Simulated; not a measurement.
System: NaHF$_{2}$, space group R-3m (No. 166), 4 atoms in the primitive cell, relaxed with r2SCAN+rVV10; a = 3.395 Å, c = 13.708 Å (hexagonal axes). Starting point: PBE, built-in PAW set, no spin polarisation, no spin-orbit coupling, 6×6×6 k mesh, 420 eV cutoff, fixed occupations. Many-body step: G0W0 with empty bands 136, screening cutoff 120 eV and frequency treatment contour deformation.

In PBE the smallest gap over these k points is 7.14 eV, with direct gaps of 7.31 eV at Γ, 8.87 eV at Z and 11.73 eV at L.

> What does G0W0 give?

Over the k points that were corrected, the smallest gap goes from 7.14 eV in PBE (Z to Γ) to 11.43 eV in G0W0 (direct at Γ), a change of +4.29 eV (+60 %). Counted from the valence top, the lowest empty level moves by +4.29 eV at Γ, +4.30 eV at Z and +4.60 eV at L; over the 32 points that were corrected the shifts run from +4.29 to +4.69 eV: a spread of 0.40 eV on a mean of 4.52 eV, so one scissor shift describes this level only roughly. The top filled level also moves against the valence top, by +0.17 eV at Γ. The quasiparticle weight (renormalisation factor) lies between 0.82 and 0.91 for the top filled and first empty levels.

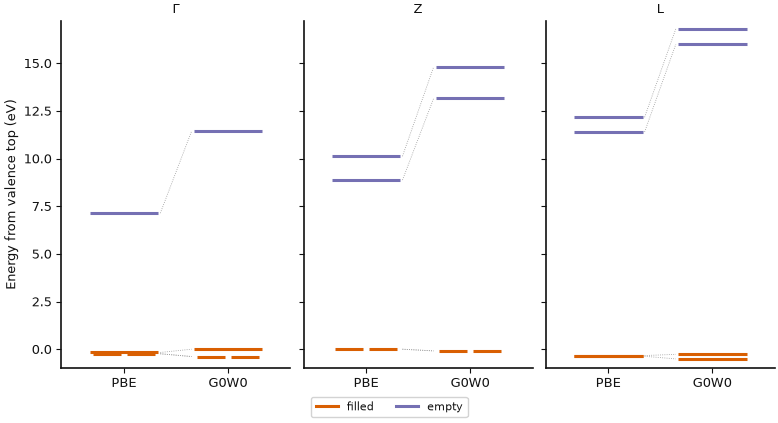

Levels at Γ, Z and L in PBE and in G0W0, each set counted from its own valence top. Degenerate partners of corrected states are drawn at the same energy. In reduced coordinates of the cell that was run, Z is (0.5, 0.5, 0.5) and L is (0.5, 0, 0).

| k point | PBE direct gap (eV) | G0W0 direct gap (eV) |
| --- | --- | --- |
| Γ | 7.31 | 11.43 |
| Z | 8.87 | 13.25 |
| L | 11.73 | 16.27 |

Bands, cutoffs and mesh are finite, so these values aren't at the basis limit.

Time and hardware: the run behind this (4 atoms in its input) took 8.7 min of wall time on 2 threads (processor not recorded). Launch command: `dft run input.yaml --threads 2 --pin off --max-ram 2211MiB --backend cpu --events-out ev --progress --plain --runs-dir out`. The program was a development build.
